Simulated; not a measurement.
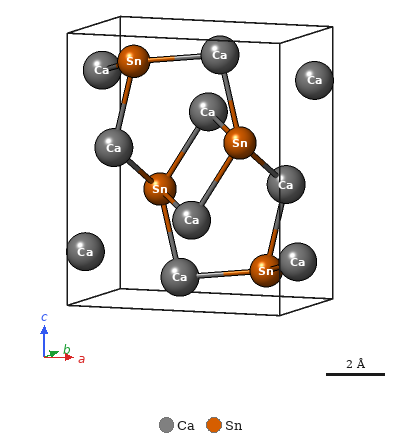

The structure (ball-and-stick view of the cell of the calculation, seen slightly off an axis).

# Single-point calculation of Ca$_{2}$Sn

Ca$_{2}$Sn (Pnma, 12 atoms in the cell), computed with DFT PBE, scalar-relativistic, plane waves, PAW, no spin polarisation.

The structure derives from a Materials Project entry.

**What the program printed**
```
Engine: dft, aarch64-unknown-linux-gnu
Pseudopotentials: kind: paw
Pseudopotential: Ca, paw, valence charge 10, recommended cutoff 420 eV (normal), Ca.paw
Pseudopotential: Sn, paw, valence charge 14, recommended cutoff 420 eV (normal), Sn.paw
Functional definition: PBE
  parameter kappa = 0.804
  parameter beta = 0.06672455060314922
  exchange = pbe_x(kappa = kappa, mu = beta*pi^2/3)
  correlation = pbe_c(beta = beta)
Crystal: 12 atoms, lattice volume = 384.807 Å³
Basis set: ecut = 420 eV, 7533 PW (Γ), exchange–correlation on 108×72×128 points (8 copies of the dense FFT grid, shifted against one another)
Bands: 82, of which v1, the nominal top of the filled ones, is band 68 counted from 1 (67 counted from 0)
Symmetry: 8 space group operations
Space group: Pnma (ITA 62), of the structure as read, at distance tolerance 7.3e-5 Å
k-points: 12 of 16
Non-local potential: Ca, projectors of the file, l = 0: 3, l = 1: 2, l = 2: 2
Non-local potential: Sn, projectors of the file, l = 0: 2, l = 1: 2, l = 2: 2, l = 3: 2
PAW form: soft (Blöchl's): semilocal exchange-correlation on the pseudo side does not see the compensation charge
PAW one-centre angular grid: Ca, 110 points (default); XC on 64 Gauss nodes
PAW one-centre angular grid: Sn, 590 points (default); XC on 64 Gauss nodes
Initial density: superposition of atomic densities (neutral atoms: chi_scale 0, normalization atom), corrected by the library's trained network
Initial wavefunctions: pseudopotential atomic-orbital guess
Functional: x = pbe(κ = 0.804, μ = 0.2195149727645171), c = pbe(β = 0.06672455060314922)
SCF iter   1: F=—  HF=-38639.507437 eV  |F-HF|=—  |Δ(HF+E_count)|=         —  Δρ=1.17e-3  dr2=1.09e-2  ethr=1.77e-3  ⟨swp⟩=10.7  Hψ=4779  notcnv=0
preconditioner: auto → Resta (q_TF=auto, 2.294 Å⁻¹)  ε∞=7.2  [insulator: Δε(μ)=0.096 eV  Ē_g=4.296 eV  σ=0.100 eV  W_gap=0.50  n_scr=72 (ndim 8)  ℏωp=10.7 eV  f_vac=0.000  D(μ)=1.31/eV (n_scr^D=2)  ε∞_Penn≈7.2]
SCF iter   2: F=—  HF=-38639.512103 eV  |F-HF|=—  |Δ(HF+E_count)|=   4.67e-3  Δρ=7.15e-4  dr2=3.70e-3  ethr=7.99e-6  ⟨swp⟩=3.1  Hψ=2104  notcnv=0
preconditioner: auto → Kerker (q_TF=auto, 2.294 Å⁻¹)  [metal: Δε(μ)=0.093 eV  Ē_g=4.289 eV  σ=0.100 eV  W_gap=0.49  n_scr=72 (ndim 8)  ℏωp=10.7 eV  f_vac=0.000  D(μ)=1.35/eV (n_scr^D=4)]
SCF iter   3: F=—  HF=-38639.512350 eV  |F-HF|=—  |Δ(HF+E_count)|=   2.47e-4  Δρ=2.56e-4  dr2=5.09e-4  ethr=2.72e-6  ⟨swp⟩=2.0  Hψ=1062  notcnv=0
SCF iter   4: F=—  HF=-38639.512323 eV  |F-HF|=—  |Δ(HF+E_count)|=   2.72e-5  Δρ=7.22e-5  dr2=3.05e-5  ethr=3.74e-7  ⟨swp⟩=2.0  Hψ=1334  notcnv=0
SCF iter   5: F=—  HF=-38639.512767 eV  |F-HF|=—  |Δ(HF+E_count)|=   4.44e-4  Δρ=2.81e-5  dr2=4.60e-6  ethr=2.24e-8  ⟨swp⟩=2.0  Hψ=1421  notcnv=0
SCF iter   6: F=—  HF=-38639.512768 eV  |F-HF|=—  |Δ(HF+E_count)|=   1.26e-6  Δρ=6.02e-6  dr2=1.71e-7  ethr=3.38e-9  ⟨swp⟩=2.0  Hψ=1096  notcnv=0
SCF iter   7: F=-38639.512768 eV  HF=-38639.512768 eV  |F-HF|=1.06e-9  |Δ(HF+E_count)|=   5.99e-8  Δρ=1.98e-6  dr2=1.60e-8  ethr=7.35e-11  ⟨swp⟩=12.0  Hψ=5127  notcnv=0
SCF 1 converged in 7 iterations: F = -38639.512768 eV  dr2 = 1.60e-8
  greatest PAW one-centre occupation: 0.995 electrons in one spin orbital (limit 2), on the Ca atom at site 3 (counted from 0), in its partial waves of l = 0
SCF converged after 7 iterations
Free energy (F): -38639.512768 eV
Harris-Foulkes:  -38639.512768 eV  (|F-HF|=1.06e-9)
Internal energy: -38639.505914 eV  (E = F + TS)
E sigma→0 (E₀):  -38639.509341 eV
Entropy (-TS):   -0.006854 eV (-0.571 meV/atom)
Fermi energy:    7.450432 eV
--- Per-component energies (eV) ---
  E_band       = -1645.963916
  E_kinetic    = 2971.064974
  E_local      = -10384.731377  (includes V_loc(G=0)·N_el)
  E_nonlocal   = 380.334731
  E_hartree    = 4544.117908
  E_xc         = -2625.562735
  E_vxc        = -1751.302223  (∫ρ·V_xc dr)
  E_paw        = -23418.839600  (= ΣΔE_a)
  E_vpaw       = -1949.562433  (= ΣTr[D̂ρ^β])
  E_aug_tail   = -0.000051  (compensation charges beyond the density's cutoff)
  E_ewald      = -10105.889763
  E_smearing   = -0.006854  (= −TS)
  E_closure    = 0.000000  (closes the sum)
  Σ components = -38639.512768   (vs F -38639.512768, Δ=0.00e0)
--- Forces (eV/Å), atoms counted from 1 ---
  atom   1  Ca    -0.00129858     0.00000000    -0.00037096
  atom   2  Ca     0.00129858     0.00000000     0.00037096
  atom   3  Ca    -0.00129858     0.00000000     0.00037096
  atom   4  Ca     0.00129858     0.00000000    -0.00037096
  atom   5  Ca     0.01258612    -0.00000000    -0.03278726
  atom   6  Ca    -0.01258612    -0.00000000     0.03278726
  atom   7  Ca     0.01258612    -0.00000000     0.03278726
  atom   8  Ca    -0.01258612    -0.00000000    -0.03278726
  atom   9  Sn     0.01844895     0.00000000    -0.00555364
  atom  10  Sn    -0.01844895     0.00000000     0.00555364
  atom  11  Sn     0.01844895     0.00000000     0.00555364
  atom  12  Sn    -0.01844895    -0.00000000    -0.00555364
  max |Σ_I F_I| component: 3.47e-18 eV/Å
--- Stress (GPa, compression-positive) ---
       -0.048105       0.000000       0.000000
        0.000000       0.433821       0.000000
        0.000000       0.000000       0.272867
  P = ⅓ Tr σ = 0.2195 GPa (2.195 kbar)
--- Band table (eV; the first three rows and the last of 12) ---
  k-point 0: bands = ["-34.3585", "-34.3572", "-34.3564", "-34.3553", "-33.9003", "-33.9001", "-33.8932", "-33.8931", "-15.3991", "-15.3990", "-15.3939", "-15.3843", "-15.3635", "-15.3566", "-15.3517", "-15.3429", "-15.3428", "-15.3350", "-15.3296", "-15.3285", "-14.9795", "-14.9770", "-14.9611", "-14.9508", "-14.9362", "-14.9357", "-14.9262", "-14.9235", "-14.9201", "-14.9181", "-14.9144", "-14.9136", "-13.0150", "-13.0142", "-13.0122", "-13.0096", "-13.0093", "-13.0077", "-13.0070", "-13.0042", "-13.0035", "-13.0035", "-13.0033", "-13.0023", "-12.9978", "-12.9933", "-12.9926", "-12.9925", "-12.9912", "-12.9911", "-12.9902", "-12.9894", "-0.0859", "0.7285", "0.7623", "0.8427", "4.5261", "4.5985", "5.1465", "5.7913", "5.9085", "6.3913", "6.5404", "6.7227", "6.7386", "6.7505", "6.8022", "7.4100", "7.5043", "8.1345", "8.2870", "8.5183", "8.6117", "8.7504", "8.8513", "8.8630", "9.1070", "9.1459", "9.2608", "9.2630", "9.4741", "9.6688"]
  k-point 1: bands = ["-34.3580", "-34.3580", "-34.3557", "-34.3557", "-33.9002", "-33.9002", "-33.8932", "-33.8932", "-15.4012", "-15.4012", "-15.3880", "-15.3880", "-15.3586", "-15.3586", "-15.3486", "-15.3486", "-15.3376", "-15.3376", "-15.3292", "-15.3292", "-14.9782", "-14.9782", "-14.9561", "-14.9561", "-14.9367", "-14.9367", "-14.9242", "-14.9242", "-14.9193", "-14.9193", "-14.9138", "-14.9138", "-13.0138", "-13.0138", "-13.0117", "-13.0117", "-13.0065", "-13.0065", "-13.0056", "-13.0056", "-13.0049", "-13.0049", "-13.0034", "-13.0034", "-12.9952", "-12.9952", "-12.9929", "-12.9929", "-12.9912", "-12.9912", "-12.9897", "-12.9897", "0.2021", "0.2021", "0.8987", "0.8987", "4.9165", "4.9165", "5.3718", "5.3718", "5.6069", "5.6069", "6.6246", "6.6246", "6.7923", "6.7923", "7.0057", "7.0057", "7.9839", "7.9839", "8.6880", "8.6880", "8.6934", "8.6934", "8.9996", "8.9996", "9.1052", "9.1052", "9.1609", "9.1609", "9.8461", "9.8461"]
  k-point 2: bands = ["-34.3582", "-34.3573", "-34.3562", "-34.3554", "-33.8992", "-33.8991", "-33.8942", "-33.8942", "-15.4004", "-15.3978", "-15.3958", "-15.3852", "-15.3623", "-15.3596", "-15.3513", "-15.3451", "-15.3429", "-15.3396", "-15.3301", "-15.3286", "-14.9783", "-14.9752", "-14.9616", "-14.9610", "-14.9353", "-14.9328", "-14.9267", "-14.9263", "-14.9164", "-14.9163", "-14.9136", "-14.9081", "-13.0153", "-13.0141", "-13.0133", "-13.0118", "-13.0109", "-13.0102", "-13.0087", "-13.0064", "-13.0038", "-13.0032", "-13.0020", "-13.0010", "-12.9964", "-12.9933", "-12.9925", "-12.9920", "-12.9920", "-12.9916", "-12.9906", "-12.9905", "0.1745", "0.8260", "0.8385", "0.9207", "4.8047", "4.8370", "5.2976", "5.5385", "5.6035", "5.8087", "6.0319", "6.1453", "6.2598", "6.3771", "6.7262", "7.1827", "7.8308", "8.3555", "8.3632", "8.4470", "8.4484", "8.7771", "8.8037", "9.0435", "9.0899", "9.2730", "9.4726", "9.5597", "9.6598", "9.6849"]
  k-point 11: bands = ["-34.3567", "-34.3567", "-34.3567", "-34.3567", "-33.8966", "-33.8966", "-33.8966", "-33.8966", "-15.3950", "-15.3950", "-15.3950", "-15.3950", "-15.3510", "-15.3510", "-15.3510", "-15.3510", "-15.3421", "-15.3421", "-15.3421", "-15.3421", "-14.9713", "-14.9713", "-14.9713", "-14.9713", "-14.9289", "-14.9289", "-14.9289", "-14.9289", "-14.9114", "-14.9114", "-14.9114", "-14.9114", "-13.0151", "-13.0151", "-13.0151", "-13.0151", "-13.0093", "-13.0093", "-13.0093", "-13.0093", "-13.0031", "-13.0031", "-13.0031", "-13.0031", "-12.9929", "-12.9929", "-12.9929", "-12.9929", "-12.9918", "-12.9918", "-12.9918", "-12.9918", "0.8498", "0.8498", "0.8498", "0.8498", "4.5821", "4.5821", "4.5821", "4.5821", "6.2952", "6.2952", "6.2952", "6.2952", "6.5570", "6.5570", "6.5570", "6.5570", "8.0443", "8.0443", "8.0443", "8.0443", "8.4367", "8.4367", "8.4367", "8.4367", "9.3813", "9.3813", "9.3813", "9.3813", "9.9669", "9.9669"]
```

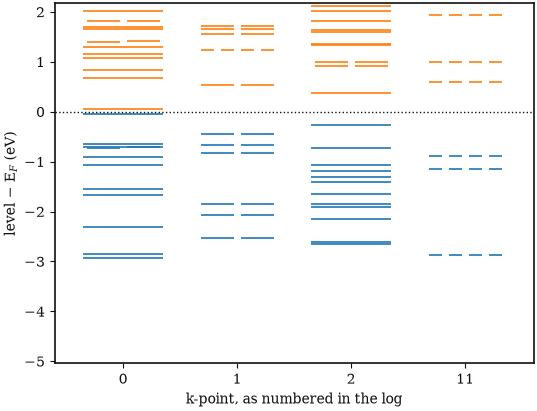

Kohn–Sham levels near the Fermi level (dotted) at the few k-points that the log prints; levels within 0.02 eV of each other stand side by side. Among these points the highest filled and lowest empty levels are 0.09 eV apart, which is the gap on the mesh.

The run was set up as follows.

**The input**
```yaml
crystal:
  lattice:
    - [7.94400692, 0.0, 0.0]
    - [0.0, 5.0667945, 0.0]
    - [0.0, 0.0, 9.56025906]
  atoms:
    - { symbol: Ca, position: [0.84346834, 0.75, 0.42963946] }
    - { symbol: Ca, position: [0.15653166, 0.25, 0.57036054] }
    - { symbol: Ca, position: [0.34346834, 0.75, 0.07036054] }
    - { symbol: Ca, position: [0.65653166, 0.25, 0.92963946] }
    - { symbol: Ca, position: [0.97732207, 0.75, 0.81714656] }
    - { symbol: Ca, position: [0.02267793, 0.25, 0.18285344] }
    - { symbol: Ca, position: [0.47732207, 0.75, 0.68285344] }
    - { symbol: Ca, position: [0.52267793, 0.25, 0.31714656] }
    - { symbol: Sn, position: [0.2495336, 0.75, 0.390707] }
    - { symbol: Sn, position: [0.7504664, 0.25, 0.609293] }
    - { symbol: Sn, position: [0.7495336, 0.75, 0.109293] }
    - { symbol: Sn, position: [0.2504664, 0.25, 0.890707] }
basis:
  ecutwfc: 420
kpoints:
  mp_grid: { grid: [2, 4, 2] }
hamiltonian:
  xc: pbe
scf:
  occupations: { method: gaussian, width: 0.1 }
output:
  forces: true
  stress: true
  eigenvalues: true
```

Launch command:
```bash
dft run input.yaml --threads 8 --pin off --max-ram 22528MiB --backend cpu --events-out ev --progress --plain --runs-dir out
```

**Summary**

- outcome: converged
- space group (tolerance 0.01 Å): Pnma (62)
- electrons treated: 136
- free energy: −38639.5128 eV
- Fermi energy: 7.450 eV
- gap on the k-point mesh: 0.09 eV
- pressure: 0.22 GPa
- largest force (length of the vector): 0.035 eV/Å
- hardware: 8 threads of Arm Neoverse N1, 98 GiB of memory available, shared host
- wall time: 5.5 s (CPU time 40 s)
- peak memory: 1.5 GiB
